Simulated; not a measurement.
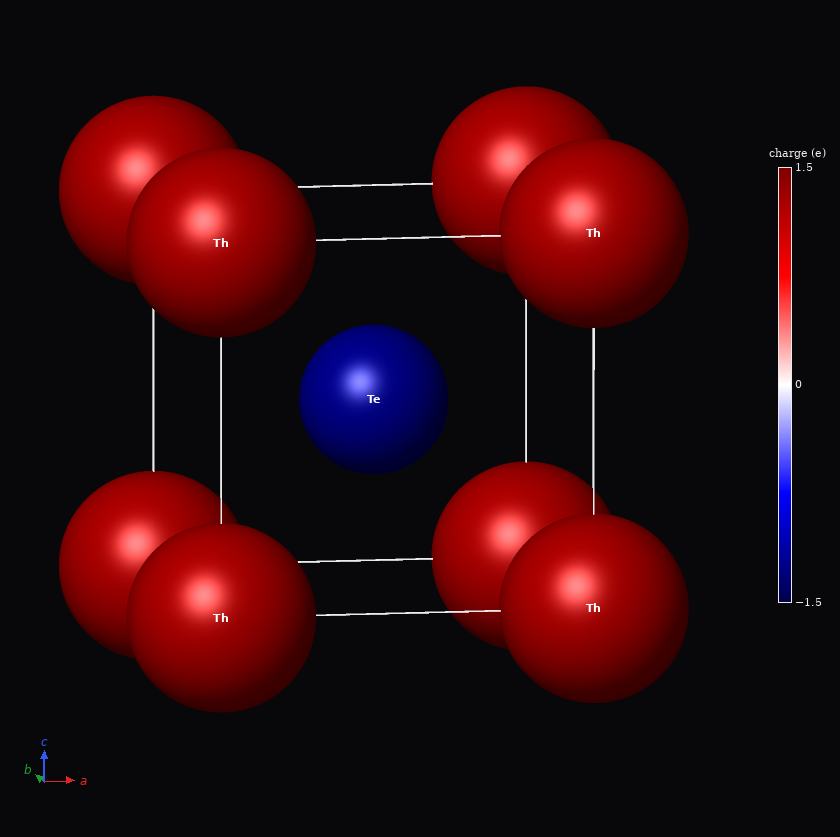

This spheres-only model is shown slightly off an axis. Lines trace the edges of the simulation cell. The atoms of this ThTe cell are coloured by their Bader charge.

Setup: unnamed code, DFT, PAW plane waves, r2SCAN; a plane-wave cutoff of 500 eV, a 9×9×9 sampling of the Brillouin zone, Fermi-Dirac smearing of 0.088 eV, no spin polarisation.

> Which way does the charge move?

Most positive: Th; most negative: Te. Charges: about Th +1.2 e; Te -1.2 e.

About the cell: it is a structure as deposited in the Crystallography Open Database, scaled to 103.3 % of the listed volume, and it is unrelaxed. It was run through an electronic-structure code as a DFT input.

Run time: the run behind this (2 atoms in its input) took 10 s of wall time on one thread (processor not recorded). The program was a development build.
